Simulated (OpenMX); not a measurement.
# Energy of ZnAu along an even scaling of the cell

System: ZnAu (Pm-3m, 2 atoms in the cell).
Method: Kohn-Sham DFT of a periodic cell, PBE, OpenMX 2013 PBE set, no spin polarisation (OpenMX 3.8.5).

The 7 runs differ only in the geometry, by an even scaling of the cell at fixed fractional positions. The structure derives from an entry of the Crystallography Open Database.

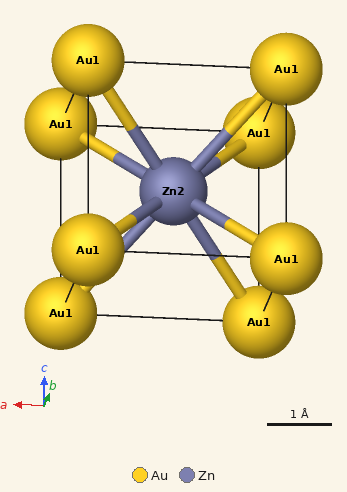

Figure 1. The structure of run 4 (ball-and-stick view of the cell of the calculation, seen at an oblique angle; atoms are numbered from 1 in the order of the input). An atom can appear more than once, as a periodic image.

**Input of run 4**
```
System.CurrrentDirectory             ./
System.Name                          ZnAu
DATA.PATH                            ./DFT_DATA13
level.of.stdout                      1
level.of.fileout                     0
Species.Number                       2
<Definition.of.Atomic.Species
  Au  Au7.0-s3p2d2f1         Au_PBE13
  Zn  Zn6.0H-s3p2d2          Zn_PBE13H
Definition.of.Atomic.Species>

Atoms.Number                         2
Atoms.SpeciesAndCoordinates.Unit     FRAC
<Atoms.SpeciesAndCoordinates
    1  Au    0.0000000000    0.0000000000    0.0000000000   8.500  8.500
    2  Zn    0.5000000000    0.5000000000    0.5000000000  10.000 10.000
Atoms.SpeciesAndCoordinates>

Atoms.UnitVectors.Unit               Ang
<Atoms.UnitVectors
     3.1470000000    0.0000000000    0.0000000000
     0.0000000000    3.1470000000    0.0000000000
     0.0000000000    0.0000000000    3.1470000000
Atoms.UnitVectors>

scf.XcType                           GGA-PBE
scf.SpinPolarization                 off
scf.ElectronicTemperature            580.226
scf.energycutoff                     500.0
scf.maxIter                          100
scf.EigenvalueSolver                 band
scf.Kgrid                            9 9 9
scf.Mixing.Type                      rmm-diisk
scf.Init.Mixing.Weight               0.05
scf.Min.Mixing.Weight                0.001
scf.Max.Mixing.Weight                0.3
scf.Mixing.History                   25
scf.Mixing.StartPulay                8
scf.criterion                        1.0e-8
scf.stress.tensor                    on
MD.Type                              nomd
```

Command:
```bash
openmx ZnAu.dat -nt 1 > ZnAu.std
```

Run 3 has the same physical settings and fractional positions; its lattice vectors (Å) are:
```
   3.125879    0.000000    0.000000
   0.000000    3.125879    0.000000
   0.000000    0.000000    3.125879
```

**Results, with one run withheld**

```csv
run,volume per atom (Å³),"free energy per atom, from the lowest run given (meV)"
1,14.648,83.18
2,14.960,53.00
3,15.272,?
4,15.583,14.50
5,15.895,4.54
6,16.207,0.00
7,16.518,0.19
```

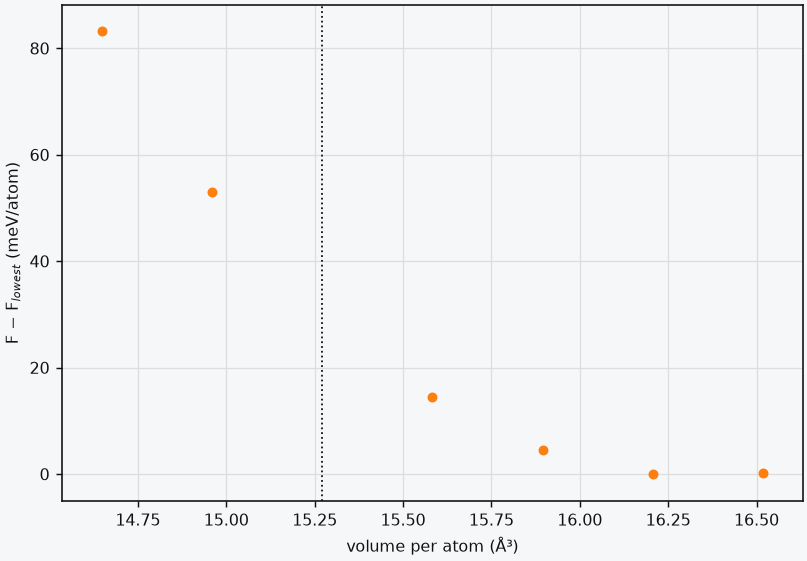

Figure 2. Free energy per atom of the runs given; the dotted line marks run 3.

What should run 3 give?

A cubic polynomial in V^(−2/3) (the Birch–Murnaghan form), fitted to the 6 runs given, misses them by at most 0.02 meV per atom. With x = V^(−2/3) − 0.16009 Å⁻², it reads F = 13.331 + 5751.9 x + 6.0724e+05 x² + 1.7117e+06 x³ (meV per atom). At run 3 it gives 30.36 meV per atom, and the run itself gives 30.37. The fit has its minimum at 16.347 Å³ per atom, where V d²F/dV² gives 122 GPa: the bulk modulus at this level, since symmetry fixes the shape and the positions.

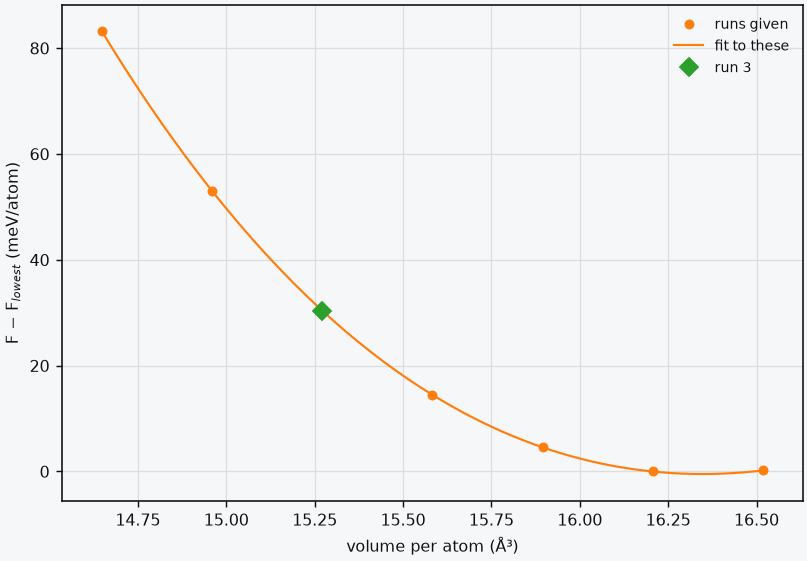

Figure 3. The fit and the withheld run.

**Some lines of the output (run 3)**
```
[...]
  Cell_Volume =    206.116524920353 (Bohr^3)
        Total energy (Hartree) at MD = 1
   kloop=0
   kloop=1
   kloop=364
```

Notes: Spin–orbit coupling is left out, which matters for Au. With a small basis of atomic orbitals these values can differ much from converged plane-wave results.

Run times: 7 timed runs behind this (PBE single point; inputs of 2 atoms) took 1.9 to 2.5 min of wall time each (median 2.3 min), on one thread of Arm Neoverse V1. The hosts were shared with other jobs.
